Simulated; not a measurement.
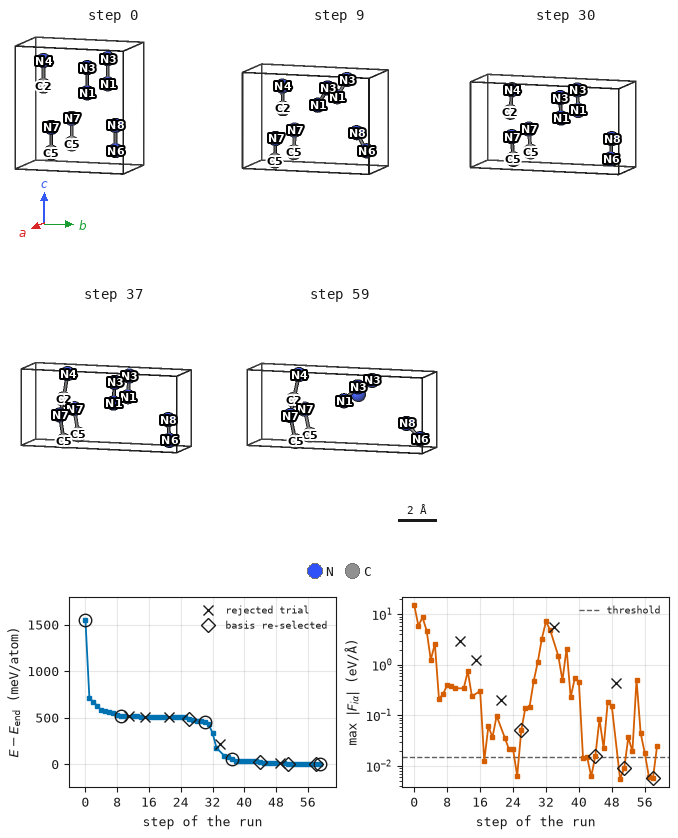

Frames of a relaxation of crystalline CN$_{3}$ (set up in Pmn2_1), marked on the history of the run. A ball-and-stick model of the cell of the calculation, seen slightly off an axis.

Case: 2 of 8 N sites taken by C, cell and atoms relaxed.

Method: DFT PBE+D3(BJ), scalar-relativistic, plane waves, PAW.

Input
```yaml
crystal:
  lattice:
    - [-1.7458525095, -3.023905249, 0.0]
    - [-5.2375575285, 3.023905249, 0.0]
    - [0.0, 0.0, -6.6079515979]
  atoms:
    - { symbol: "N", position: [0.0, 0.6666666667, 0.6475163228] }
    - { symbol: C, position: [0.5, 0.1666666667, 0.6475163228] }
    - { symbol: "N", position: [0.0, 0.6666666667, 0.8524836772] }
    - { symbol: "N", position: [0.5, 0.1666666667, 0.8524836772] }
    - { symbol: C, position: [0.0, 0.3333333333, 0.1475163228] }
    - { symbol: "N", position: [0.5, 0.8333333333, 0.1475163228] }
    - { symbol: "N", position: [0.0, 0.3333333333, 0.3524836772] }
    - { symbol: "N", position: [0.5, 0.8333333333, 0.3524836772] }
basis:
  ecutwfc: 420
kpoints:
  mp_grid: { grid: [8, 4, 4] }
hamiltonian:
  xc: pbe
  dispersion: d3bj
scf:
  occupations: { method: gaussian, width: 0.02 }
output:
  forces: true
  stress: true
  eigenvalues: true
relax:
  adjacent_minimum: "off"
  f_tol: 0.015
  max_steps: 60
  cell: { stress_tol: 0.15 }
```

Command:
```bash
dft run input.yaml --threads 1 --pin off --max-ram 2560MiB --backend cpu --events-out ev --progress --plain --runs-dir out
```

**Describe the path.**

The relaxation stopped without meeting its thresholds, so the last structure isn't shown to be converged. The energy falls by 1553 meV per atom in 50 accepted moves (59 points after the start). The largest force component goes from 15 to 0.025 eV/Å. The pressure goes from −25.47 to 0.15 GPa. The line search rejected the trial steps at points 11, 15, 21, 34, 49 of the run, counted from 0. The SCF was repeated 4 times at an unchanged geometry on a basis and grid sized afresh for the cell, which shifted the energy by 19.4 meV per atom at most. The largest moves relative to the cell, 1.12 Å, are those of N1 and N6. N6 goes along +b. Largest moves by element: N 1.12 Å, C 0.62 Å. Cell: a 3.492 → 2.480 Å (−29.0 %), b 6.048 → 9.803 Å (+62.1 %), c 6.608 → 4.066 Å (−38.5 %). Volume −29.2 %. Among the contacts that change: C2–N7 2.804 → 1.424 Å, N1–N3 1.354 → 1.100 Å, C2–N4 1.354 → 1.398 Å. New near contacts form: C2–N7 (2.80 → 1.42 Å), N4–C5 (2.80 → 1.42 Å). The space group stays Pmn2_1 (No. 31). Energy changes below include the shifts from bases selected anew. From step 0 to 9: C atoms move most (0.61 Å), volume −14.2 %, energy −1033 meV per atom. From step 9 to 30: N atoms move most (0.57 Å), volume −6.3 %, energy −64.6 meV per atom. From step 30 to 37: N atoms move most (0.31 Å), volume −21.0 %, energy −396 meV per atom. From step 37 to 59: N atoms move most (0.43 Å), volume +11.5 %, energy −59.4 meV per atom.

| step | E − E(0), meV/atom | largest force component, eV/Å | pressure, GPa | volume, Å³/atom | note |
| --- | --- | --- | --- | --- | --- |
| 0 | 0.00 | 14.9821 | -25.47 | 17.443 |  |
| 1 | -845.13 | 5.9402 | -10.12 | 16.688 |  |
| 2 | -879.00 | 8.6884 | 9.95 | 16.322 |  |
| 3 | -926.00 | 4.7562 | 6.00 | 16.248 |  |
| 4 | -972.11 | 1.2583 | 1.00 | 16.052 |  |
| 5 | -980.59 | 2.6036 | -4.92 | 15.683 |  |
| 6 | -992.37 | 0.2106 | -0.61 | 15.650 |  |
| 7 | -999.33 | 0.2671 | -0.02 | 15.446 |  |
| 8 | -1021.55 | 0.3950 | 0.34 | 15.075 |  |
| 9 | -1033.42 | 0.3894 | 0.26 | 14.971 |  |
| 10 | -1035.36 | 0.3443 | -0.18 | 14.980 |  |
| 13 | -1038.08 | 0.7415 | -1.42 | 14.611 |  |
| 15 | -1041.57 | 1.2699 | 1.18 | 14.391 | rejected |
| 18 | -1043.38 | 0.0608 | 0.04 | 14.330 |  |
| 20 | -1043.44 | 0.0978 | -0.02 | 14.340 |  |
| 23 | -1043.34 | 0.0214 | -0.02 | 14.378 |  |
| 25 | -1043.32 | 0.0064 | -0.01 | 14.385 |  |
| 28 | -1081.91 | 0.1462 | 0.10 | 14.798 |  |
| 31 | -1119.33 | 3.3136 | 0.57 | 12.990 |  |
| 33 | -1376.03 | 4.9138 | 2.71 | 11.147 |  |
| 36 | -1479.47 | 0.4923 | -3.21 | 11.377 |  |
| 38 | -1512.43 | 0.2297 | -1.68 | 10.755 |  |
| 41 | -1517.32 | 0.0142 | -0.13 | 10.528 |  |
| 44 | -1530.73 | 0.0160 | 1.05 | 10.524 | same geometry, new basis |
| 46 | -1537.36 | 0.0227 | -0.12 | 11.210 |  |
| 49 | -1536.79 | 0.4427 | 1.28 | 11.260 | rejected |
| 51 | -1546.12 | 0.0090 | 0.99 | 11.294 | same geometry, new basis |
| 54 | -1544.99 | 0.5088 | -1.18 | 12.154 |  |
| 56 | -1546.50 | 0.0180 | 0.00 | 12.048 |  |
| 59 | -1553.11 | 0.0252 | 0.15 | 12.356 |  |

Cost: the PBE+D3(BJ) cell relaxation behind this (8 atoms in its input) lasted 6.9 min of wall time on one thread of Intel Xeon 6975P-C (Granite Rapids), with a peak memory of 0.46 GiB. The host was shared, so the time is rough. The program was a development build.
